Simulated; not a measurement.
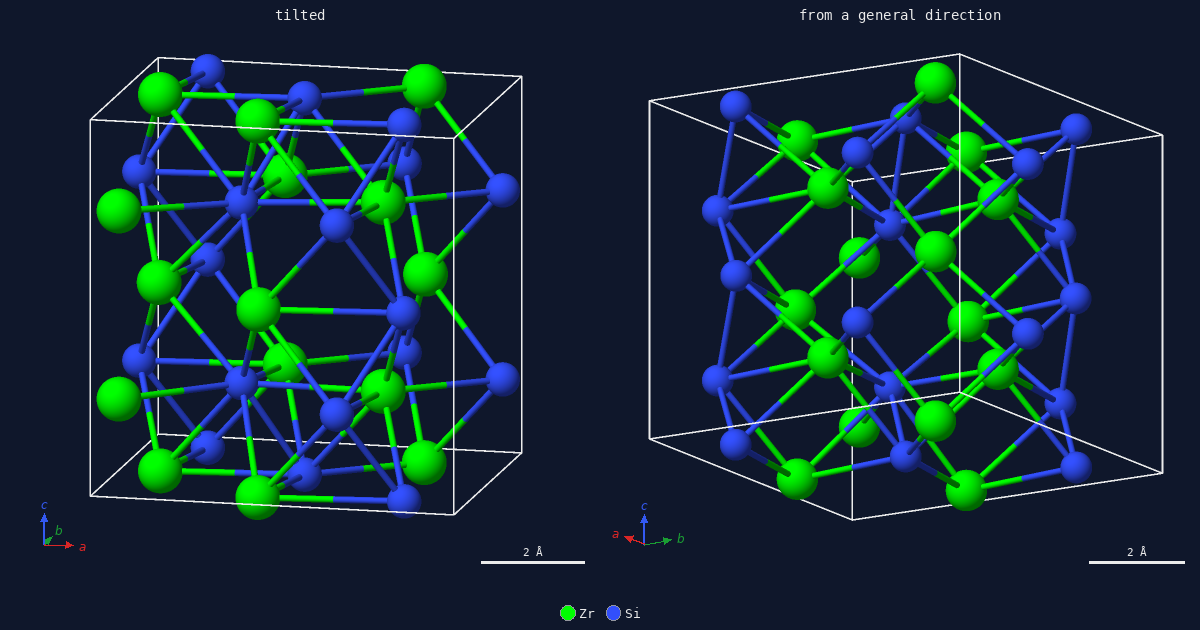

View slightly off an axis and from a general direction, drawn as a ball-and-stick model. The frame is the supercell; atoms at its boundary are shown with their periodic copies. The host is ZrSi, in a cell of 24 sites, and the cell is neutral.

> What defect is present?

A silicon vacancy. Around the empty site lie five Zr and two Si at about 2.3 to 2.7 Å.

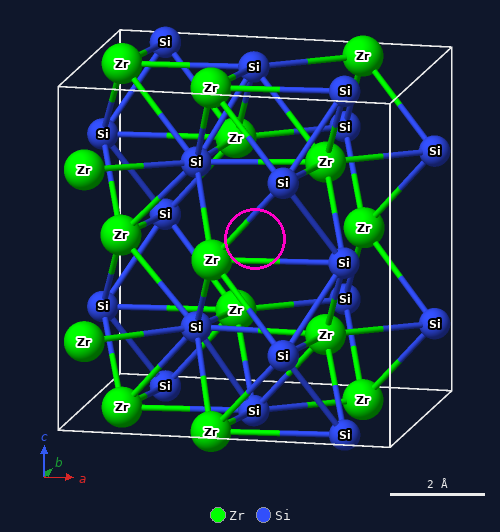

The same cell with a ring at the defect's site.

The atoms were relaxed in the host's cell with the program, DFT PBEsol, scalar-relativistic, plane waves, PAW.

The PBEsol relaxation behind this (23 atoms in its input) took 55 s of wall time on 4 threads of Intel Xeon 6975P-C (Granite Rapids), with a peak memory of 1.5 GiB. The machine was shared with other jobs. The program was a development build.
